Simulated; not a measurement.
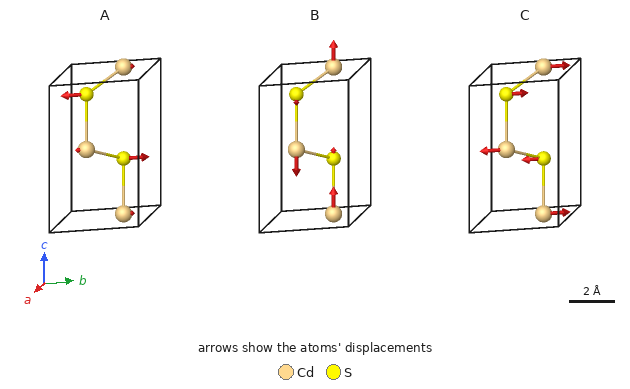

Three optical modes of crystalline CdS at the zone centre, in no order (one member of each degenerate set). The red arrows are the displacements of the atoms (eigenvector over the root of the mass), of arbitrary overall length and sign. The picture is a ball-and-stick view of the cell of the calculation, seen slightly off an axis.

Method: DFT PBE, scalar-relativistic, plane waves, PAW. Set-up: plane-wave cutoff 420 eV; k-point mesh 12 × 12 × 4; occupations fixed; no spin polarisation.

Frequencies are those without the non-analytic (LO–TO) term.

### Order them from the lowest to the highest frequency (imaginary ones first).

C (43 cm⁻¹), B (129 cm⁻¹), A (232 cm⁻¹). C, E₂: All motion is along b; atoms of one kind move against one another, with no net shift of any sublattice; it mainly bends the Cd–S bonds; the kinetic energy is shared as Cd 84 %, S 16 %. B, B₁: All motion is along c; atoms of one kind move against one another, with no net shift of any sublattice; the kinetic energy is shared as Cd 98 %, S 2 %. A, E₂: All motion is along b; atoms of one kind move against one another, with no net shift of any sublattice; it stretches short Cd–S bonds (2.57 Å); the kinetic energy is shared as S 84 %, Cd 16 %.

Timing: a run of the PBE phonon calculation behind this needed 40 min of wall time on one thread of Intel Xeon at 2.5 GHz (Skylake/Cascade Lake), with a peak memory of 2 GiB. The command was `dft run input.yaml --threads 1 --pin off --max-ram 2560MiB --backend cpu --events-out ev --progress --plain --runs-dir out`. The host was shared with other jobs. The program was a development build.
